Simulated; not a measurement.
Run report: HfS$_{2}$, single-point calculation

System: HfS$_{2}$ (P-3m1, 3 atoms in the cell).
Method: DFT PBE+D3(BJ), scalar-relativistic, plane waves, PAW, no spin polarisation.

The structure derives from a Materials Project entry. It belongs to a series of runs on one base structure; here: ratio of the length along z to the lengths across it x 0.96, volume and fractional coordinates fixed. Figures and captions count atoms from 1; the log counts them from 0 in places.

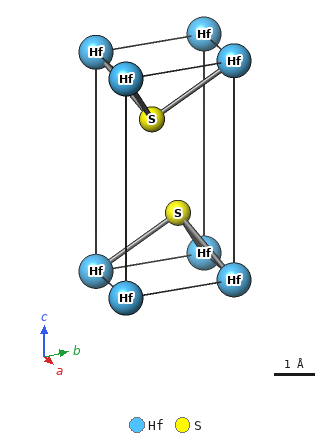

Fig. 1: The input geometry (ball-and-stick view of the cell of the calculation, seen slightly off an axis).

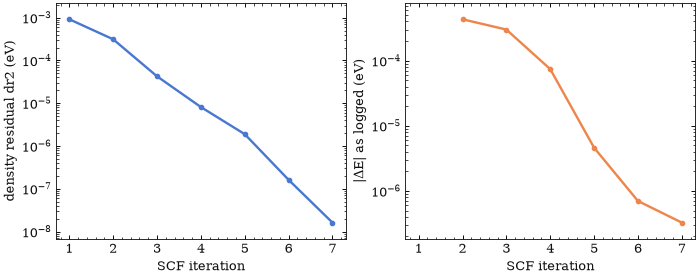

Fig. 2: Convergence of the self-consistent field: density residual dr2 and size of the energy change against the SCF iteration. The residual falls at every step.

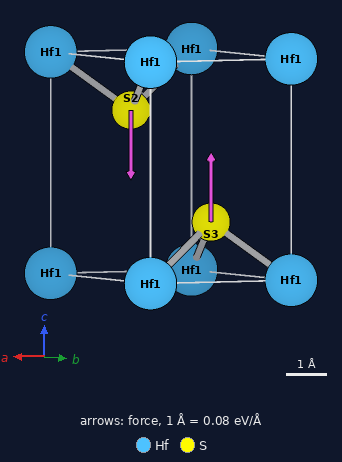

Fig. 3: Forces on the atoms as pink arrows (ball-and-stick view of the cell of the calculation, seen at an oblique angle; atoms are numbered from 1 in the order of the input). The largest act on S2, S3 (0.14 eV/Å). The geometry is not a stationary point of this energy.

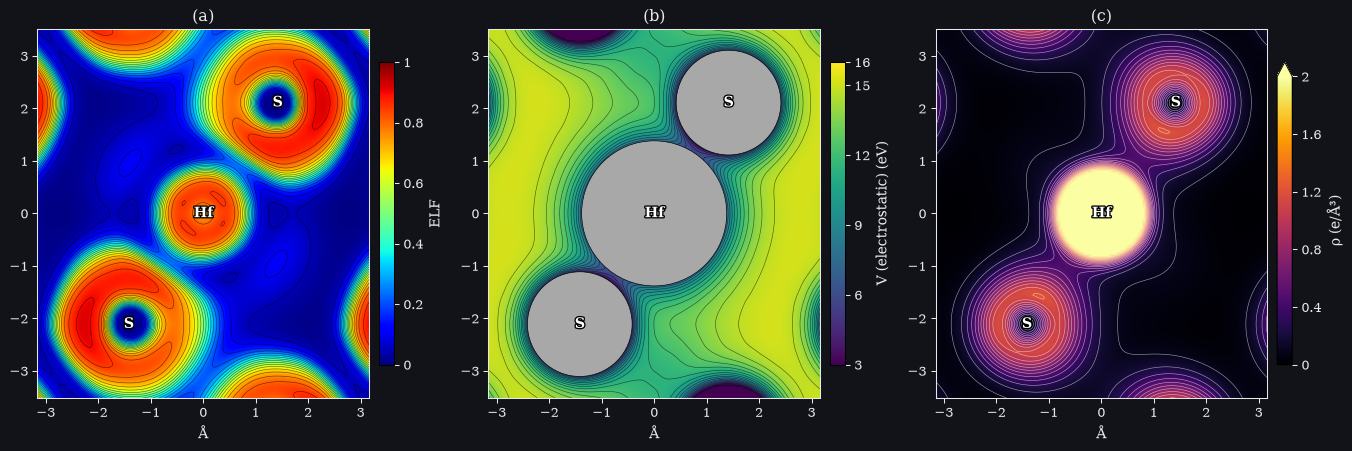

Fig. 4: (a) electron localisation function; (b) electrostatic potential (local pseudopotential plus Hartree) felt by an electron; (c) valence electron density on the (110) plane of the conventional cell. Grey discs, where drawn, cover atomic cores. Hf–S (2.54 Å): the density is about 0.46 e/Å³ at the midpoint; the ELF is about 0.40 at the midpoint. Away from the nuclei the density in this plane falls to 0.01 e/Å³ at its lowest. The strong features right at Hf lie inside the PAW spheres (semicore, d or f shells) and say nothing about bonding. Outside the cores the potential energy rises away from the atoms and is highest about 2.1 Å from the nearest atoms; outside the discs it spans about 11 eV, and its zero is arbitrary. The fields are those of the smooth PAW valence density.

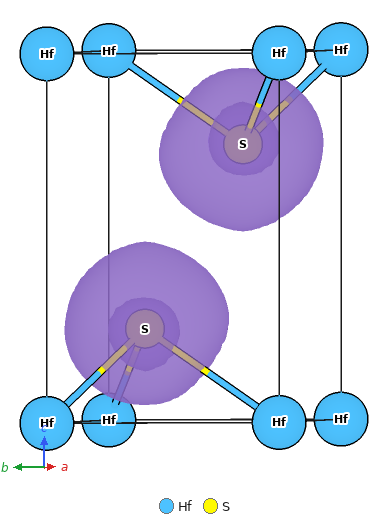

Fig. 5: Isosurface of the electron localisation function at 0.7 (purple), seen at an oblique angle. Core shells and regions of very low density are left out. Sticks mark near contacts. The outline is the cell set on symmetry axes. Values along the shortest contacts: Hf–S (2.54 Å): the ELF is about 0.40 at the midpoint.

The input that produced these results follows, with the program's output.

The input:
```yaml
crystal:
  lattice:
    - [3.6552643644, 0.0, 0.0]
    - [-1.8276321822, 3.1655517971, 0.0]
    - [0.0, 0.0, 5.6154662208]
  atoms:
    - { symbol: Hf, position: [0.0, 0.0, 0.0] }
    - { symbol: S, position: [0.6666666667, 0.3333333333, 0.7476059866] }
    - { symbol: S, position: [0.3333333333, 0.6666666667, 0.2523940134] }
basis:
  ecutwfc: 420
kpoints:
  mp_grid: { grid: [12, 12, 6] }
hamiltonian:
  xc: pbe
  dispersion: d3bj
scf:
  occupations: { method: gaussian, width: 0.05 }
output:
  forces: true
  stress: true
  eigenvalues: true
  write_density: true
  write_potential: true
  elf: true
  volumetric_format: npy
```

Launch command:
```bash
dft run input.yaml --threads 1 --pin off --max-ram 2560MiB --backend cpu --events-out ev --progress --plain --runs-dir out
```

Log:
```
Engine: dft, x86_64-unknown-linux-gnu
Pseudopotentials: kind: paw
Pseudopotential: Hf, paw, valence charge 26, recommended cutoff 420 eV (normal), Hf.paw
Pseudopotential: S, paw, valence charge 6, recommended cutoff 420 eV (normal), S.paw
Functional definition: PBE
  parameter kappa = 0.804
  parameter beta = 0.06672455060314922
  exchange = pbe_x(kappa = kappa, mu = beta*pi^2/3)
  correlation = pbe_c(beta = beta)
Crystal: 3 atoms, lattice volume = 64.976 Å³
Basis set: ecut = 420 eV, 1255 PW (Γ), exchange–correlation on 50×50×80 points (8 copies of the dense FFT grid, shifted against one another)
Bands: 23, of which v1, the nominal top of the filled ones, is band 19 counted from 1 (18 counted from 0)
Symmetry: 12 space group operations
Space group: P-3m1 (ITA 164), of the structure as read, at distance tolerance 4.0e-5 Å
k-points: 100 of 864
Non-local potential: Hf, projectors of the file, l = 0: 3, l = 1: 2, l = 2: 2, l = 3: 3
Non-local potential: S, projectors of the file, l = 0: 2, l = 1: 2, l = 2: 2
PAW form: soft (Blöchl's): semilocal exchange-correlation on the pseudo side does not see the compensation charge
PAW one-centre angular grid: Hf, 590 points (default); XC on 64 Gauss nodes
PAW one-centre angular grid: S, 110 points (default); XC on 64 Gauss nodes
Initial density: superposition of atomic densities (neutral atoms: chi_scale 0, normalization atom), corrected by the library's trained network
Initial wavefunctions: pseudopotential atomic-orbital guess
Functional: x = pbe(κ = 0.804, μ = 0.2195149727645171), c = pbe(β = 0.06672455060314922)
SCF iter   1: F=—  HF=-17531.146011 eV  |F-HF|=—  |Δ(HF+E_count)|=         —  Δρ=1.56e-3  dr2=9.15e-4  ethr=1.77e-3  ⟨swp⟩=5.4  Hψ=9665  notcnv=0
preconditioner: auto → Resta (q_TF=auto, 2.495 Å⁻¹)  ε∞=5.6  [insulator: Δε(μ)=0.851 eV  Ē_g=11.737 eV  σ=0.050 eV  W_gap=1.00  n_scr=22 (ndim 8)  ℏωp=25.2 eV  f_vac=0.039  D(μ)=0.00/eV (n_scr^D=0)  ε∞_Penn≈5.6]
SCF iter   2: F=—  HF=-17531.145579 eV  |F-HF|=—  |Δ(HF+E_count)|=   4.32e-4  Δρ=9.12e-4  dr2=3.12e-4  ethr=2.41e-6  ⟨swp⟩=2.1  Hψ=5030  notcnv=0
SCF iter   3: F=—  HF=-17531.145879 eV  |F-HF|=—  |Δ(HF+E_count)|=   3.00e-4  Δρ=1.58e-4  dr2=4.25e-5  ethr=8.22e-7  ⟨swp⟩=2.0  Hψ=3418  notcnv=0
SCF iter   4: F=—  HF=-17531.145953 eV  |F-HF|=—  |Δ(HF+E_count)|=   7.41e-5  Δρ=8.06e-5  dr2=8.13e-6  ethr=1.12e-7  ⟨swp⟩=2.0  Hψ=3704  notcnv=0
SCF iter   5: F=—  HF=-17531.145958 eV  |F-HF|=—  |Δ(HF+E_count)|=   4.60e-6  Δρ=4.39e-5  dr2=1.89e-6  ethr=2.14e-8  ⟨swp⟩=2.0  Hψ=3762  notcnv=0
SCF iter   6: F=—  HF=-17531.145957 eV  |F-HF|=—  |Δ(HF+E_count)|=   7.00e-7  Δρ=1.38e-5  dr2=1.62e-7  ethr=4.98e-9  ⟨swp⟩=2.0  Hψ=4126  notcnv=0
SCF iter   7: F=-17531.145957 eV  HF=-17531.145957 eV  |F-HF|=2.84e-8  |Δ(HF+E_count)|=   3.26e-7  Δρ=4.19e-6  dr2=1.62e-8  ethr=2.63e-10  ⟨swp⟩=9.3  Hψ=15983  notcnv=0
SCF 1 converged in 7 iterations: F = -17531.145957 eV  dr2 = 1.62e-8
  greatest PAW one-centre occupation: 0.999 electrons in one spin orbital (limit 2), on the Hf atom at site 0 (counted from 0), in its partial waves of l = 0
SCF converged after 7 iterations
Free energy (F): -17531.145957 eV
Harris-Foulkes:  -17531.145957 eV  (|F-HF|=2.84e-8)
Internal energy: -17531.145957 eV  (E = F + TS)
E sigma→0 (E₀):  -17531.145957 eV
Fermi energy:    10.267468 eV
--- Per-component energies (eV) ---
  E_band       = -190.810586
  E_kinetic    = 634.875810
  E_local      = -7890.907881  (includes V_loc(G=0)·N_el)
  E_nonlocal   = -1186.846840
  E_hartree    = 3638.991903
  E_xc         = -494.325631
  E_vxc        = -441.112822  (∫ρ·V_xc dr)
  E_paw        = -8127.408136  (= ΣΔE_a)
  E_vpaw       = 1415.198243  (= ΣTr[D̂ρ^β])
  E_aug_tail   = 0.000002  (compensation charges beyond the density's cutoff)
  E_ewald      = -4104.501807
  E_disp       = -1.023378  (pairwise vdW)
  E_smearing   = -0.000000  (= −TS)
  E_closure    = 0.000000  (closes the sum)
  Σ components = -17531.145957   (vs F -17531.145957, Δ=0.00e0)
--- Forces (eV/Å), atoms counted from 1 ---
  atom   1  Hf    -0.00000000    -0.00000000     0.00000000
  atom   2  S      0.00000000     0.00000000    -0.14375021
  atom   3  S      0.00000000    -0.00000000     0.14375021
  max |Σ_I F_I| component: 9.25e-18 eV/Å
--- Stress (GPa, compression-positive) ---
       -1.435503       0.000000       0.000000
        0.000000      -1.435503       0.000000
        0.000000      -0.000000       1.834135
  P = ⅓ Tr σ = -0.3456 GPa (-3.456 kbar)
--- Band table (eV; the first three rows and the last of 100) ---
  k-point 0: bands = ["-52.4855", "-21.1768", "-21.0620", "-21.0620", "-3.6612", "-2.5946", "-2.4438", "-2.4253", "-2.4253", "-2.4184", "-2.4184", "-2.4020", "-1.5765", "4.6746", "6.6167", "6.6167", "9.4280", "9.4280", "9.8438", "11.4825", "11.4825", "12.2270", "14.8633"]
  k-point 1: bands = ["-52.4855", "-21.1769", "-21.0620", "-21.0620", "-3.5945", "-2.6095", "-2.4438", "-2.4254", "-2.4254", "-2.4184", "-2.4184", "-2.4020", "-1.6903", "4.9352", "6.6327", "6.6327", "9.3346", "9.3736", "9.3736", "11.4647", "11.4647", "12.3113", "15.0092"]
  k-point 2: bands = ["-52.4855", "-21.1772", "-21.0620", "-21.0620", "-3.4275", "-2.6645", "-2.4438", "-2.4254", "-2.4254", "-2.4183", "-2.4183", "-2.4021", "-1.9186", "5.5968", "6.6660", "6.6660", "8.3208", "9.2675", "9.2675", "11.4282", "11.4282", "12.3791", "15.3309"]
  k-point 99: bands = ["-52.4789", "-21.1889", "-21.1889", "-21.1367", "-2.5253", "-2.5253", "-2.4336", "-2.4269", "-2.4259", "-2.4259", "-2.4082", "-1.9225", "-1.9225", "5.7130", "5.7130", "5.8434", "7.2172", "7.8443", "7.8443", "12.2497", "12.8761", "12.8761", "15.8481"]
```

Results in brief:

| quantity | value |
| --- | --- |
| outcome | converged |
| space group (tolerance 0.01 Å) | P-3m1 (164) |
| electrons treated | 38 |
| free energy | −17531.1460 eV |
| Fermi energy | 10.267 eV |
| gap on the k-point mesh | 0.85 eV |
| pressure | −0.35 GPa |
| largest force (length of the vector) | 0.144 eV/Å |
| hardware | 1 thread of AMD EPYC (Zen 5), 32 GiB of memory available, shared host |
| wall time | 2.6 s |
| peak memory | 0.48 GiB |

Remarks:

Spin–orbit coupling is left out, which matters for Hf.
